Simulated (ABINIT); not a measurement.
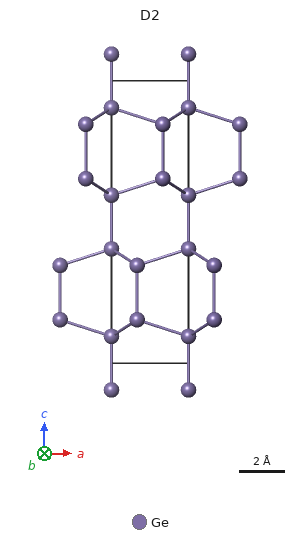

Solid Ge (set up in P6_3/mmc), relaxed (cell and atoms) with several dispersion corrections. The picture shows the result with D2. The picture is a ball-and-stick view of the cell of the calculation, seen along the b axis.

Computed with ABINIT 10.8.3: PBE, JTH PAW PBE v2.0. (plane-wave cutoff 598.7 eV; k-point mesh 4 × 4 × 1; occupations fermi-dirac; smearing width 0.05 eV; no spin polarisation)

```csv
dispersion correction,volume (Å³/atom),a (Å),c (Å)
D3(BJ),?,?,?
D2,22.512,4.032,12.794
none,24.234,4.127,13.142
D3,23.968,4.111,13.102
```

**Fill in the missing row.**

With D3(BJ) the volume falls between D2 (22.512) and D3 (23.968). The calculation gives 23.496 Å³/atom (a = 4.085 Å, c = 13.007 Å). In order of volume: D2 < D3(BJ) < D3 < none; the spread is 7.6 %.

Whether another phase lies lower wasn't checked.

Cost: 4 timed runs behind this (inputs of 8 atoms) needed 9.5 to 18 min of wall time each, on 4 MPI ranks of Arm Neoverse V2. For example: PBE+D2 cell relaxation, 9.5 min; PBE cell relaxation, 18 min. This isn't a like-for-like benchmark. The hosts were shared, so the times are rough.
